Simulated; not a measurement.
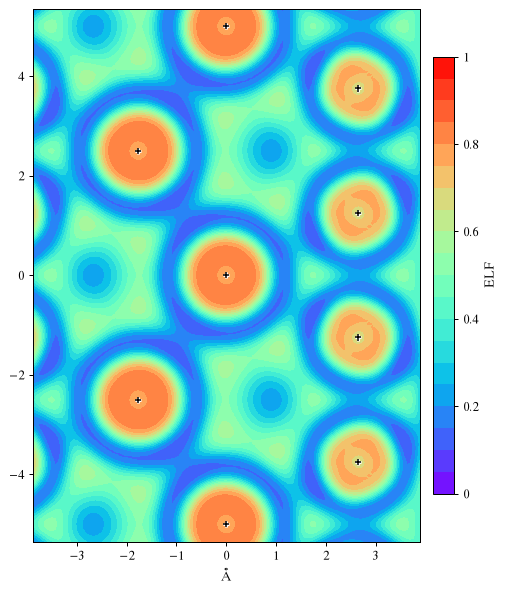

The ELF on a plane through atoms (crosses mark nuclei in the plane).

Method: DFT r2SCAN, scalar-relativistic, plane waves, PAW.

Candidates:
A. ScGa3, a = 4.08 Å, b = 4.08 Å, c = 4.08 Å, α = 90.00°, β = 90.00°, γ = 90.00°. Space group Pm-3m.
B. HfV2, a = 7.07 Å, b = 7.07 Å, c = 7.07 Å, α = 90.00°, β = 90.00°, γ = 90.00°. Space group Fd-3m; changed on purpose from its base cell (volume × 0.88); computed pressure about 16 GPa in this cell; the program warned that a starting moment wasn't kept; spin-polarised, but the moments vanished.

Q: Which candidate gave the map?

A: Candidate B: HfV2 on the (101) plane of the conventional cell, which holds Hf and V. V–V (2.50 Å): the ELF is about 0.20 at the midpoint; no localised pair shows between them. Hf–V (2.93 Å): the ELF is about 0.25 at the midpoint; no shared electron pair shows on this line.

Timing: of two timed runs behind this (inputs of 4 to 6 atoms), the shorter took 2.5 min of wall time and the longer 3.2 min, on 1 to 2 threads of Intel Xeon at 2.5 GHz (Skylake/Cascade Lake) or virtual AMD Turin (Zen 5). The hosts were shared, so the times are rough. The program was a development build.
